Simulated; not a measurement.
System: Cd2SeS, space group P3m1, 4 atoms in the cell.

```cif
data_structure
_symmetry_space_group_name_H-M 'P3m1'
_symmetry_Int_Tables_number 156
_cell_length_a 4.2977
_cell_length_b 4.2977
_cell_length_c 7.0079
_cell_angle_alpha 90.000
_cell_angle_beta 90.000
_cell_angle_gamma 120.000
_cell_volume 112.09
loop_
_atom_site_label
_atom_site_type_symbol
_atom_site_symmetry_multiplicity
_atom_site_Wyckoff_symbol
_atom_site_fract_x
_atom_site_fract_y
_atom_site_fract_z
_atom_site_occupancy
Cd1 Cd 1 b 0.33333 0.66667 0.00964 1
Cd2 Cd 1 a 0.00000 0.00000 0.49023 1
Se1 Se 1 b 0.33333 0.66667 0.62575 1
S1 S 1 a 0.00000 0.00000 0.12238 1
```

PBEsol, all-electron LAPW, no spin polarisation, no spin-orbit coupling, 7×7×4 k mesh, Fermi-Dirac smearing of 0.05 eV.

What does the calculation give for the electronic structure? The path is Γ–M–K–Γ–A–L–H–A.

The bands leave a gap. The gap along this path is 0.56 eV and direct: both edges lie at Γ. Two bands meet at the valence-band top at Γ: it is doubly degenerate (spin aside). The next level lies only 0.16 eV lower. The top valence band spans 1.6 eV and the lowest conduction band 3.8 eV. The direct gaps are 3.83 eV at M, 2.33 eV at A and 4.74 eV at H.

Spin-orbit coupling is left out, which matters for Se. LDA, GGA and most meta-GGA functionals understate gaps. The cell comes from a database of computed structures, and whether it is the stable form of this composition wasn't checked.

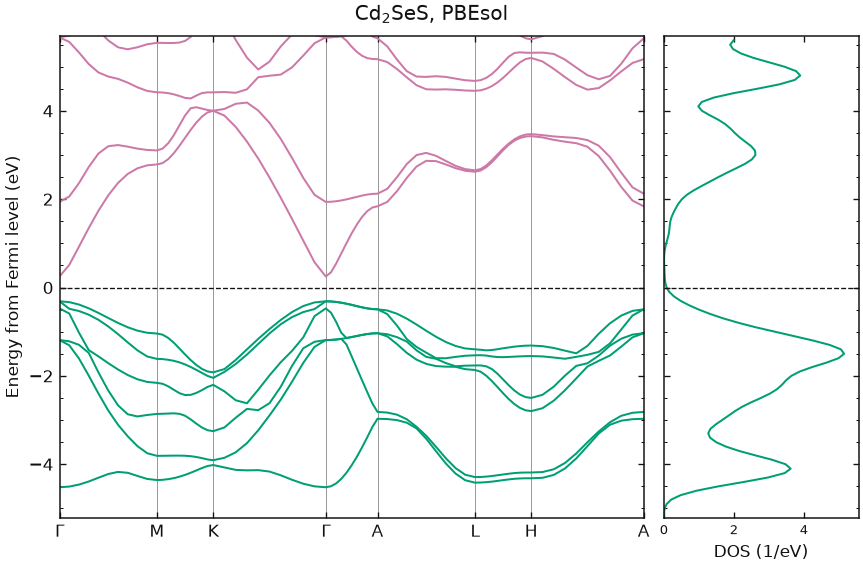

Band structure and density of states. Energies are counted from the Fermi level. The path runs straight from each named point to the next. The DOS curve is built from the levels of the k mesh with Gaussians 0.55 eV wide, which also blur the band edges; ripples of that width can come from the mesh.

The PBEsol band structure behind this (4 atoms in its input) took 46 s (wall time) on 2 threads of Arm Neoverse V2, with a peak memory of 0.46 GiB. The command was `dft run input.yaml --threads 2 --pin off --max-ram 8192MiB --backend cpu --events-out ev --progress --plain --runs-dir out`. The host was shared, so the time is rough. The program was a development build.
